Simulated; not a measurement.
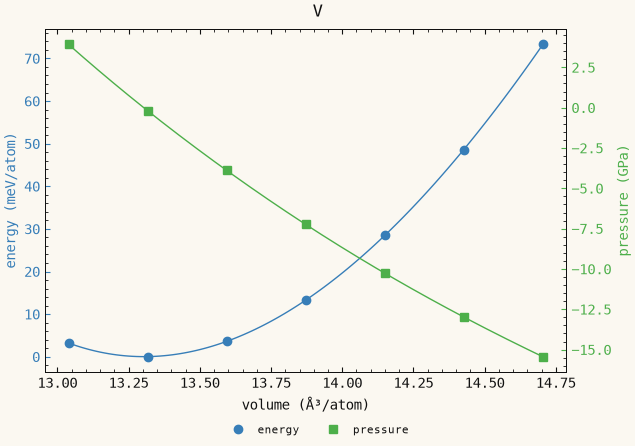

Figure. Energy and pressure against volume for V, space group P6_3/mmc (No. 194).

A third-order Birch–Murnaghan fit gives V0 = 13.30 Å³/atom, B0 = 188 GPa and B′ = 3.9. The energy is 3.18 meV/atom at volume 13.04 Å³/atom and 73.28 meV/atom at 14.70 Å³/atom; the lowest computed point is at volume 13.32 Å³/atom (0.01 meV/atom), and no other minimum shows. The pressure falls from 3.92 GPa at volume 13.04 Å³/atom to −15.44 GPa at 14.70 Å³/atom, and changes sign near 13.30 Å³/atom.

Calculation: all-electron LAPW DFT, collinear spins; energies at scaled volumes of the given cell, shape and fractions fixed, counted from the fit's minimum, third-order Birch-Murnaghan fit. Level: PBEsol, collinear spin.

| setting | value |
| --- | --- |
| k mesh | 12×12×6 |
| occupations | Fermi–Dirac |
| smearing width | 0.05 eV |
| potentials | all electron LAPW, scalar relativistic |
| program settings | basis error eV/atom 0.001 |

The given structure:
```xyz
2
Lattice="2.6043 0.0000 0.0000 -1.3021 2.2554 0.0000 0.0000 0.0000 4.7233" Properties=species:S:1:pos:R:3 pbc="T T T"
V     0.0000    1.5036    1.1808
V     1.3021    0.7518    3.5425
```

Limits of the calculation: the program warns: seeded moment not kept; the atomic fractions, and in a volume scan the shape, are frozen while scaling, which makes layered, chain and framework solids too stiff.

Run time: the PBEsol equation of state behind this (2 atoms in its input) took 1.9 min on 2 threads of Arm Neoverse V2. The host was shared, and the program was a development build.
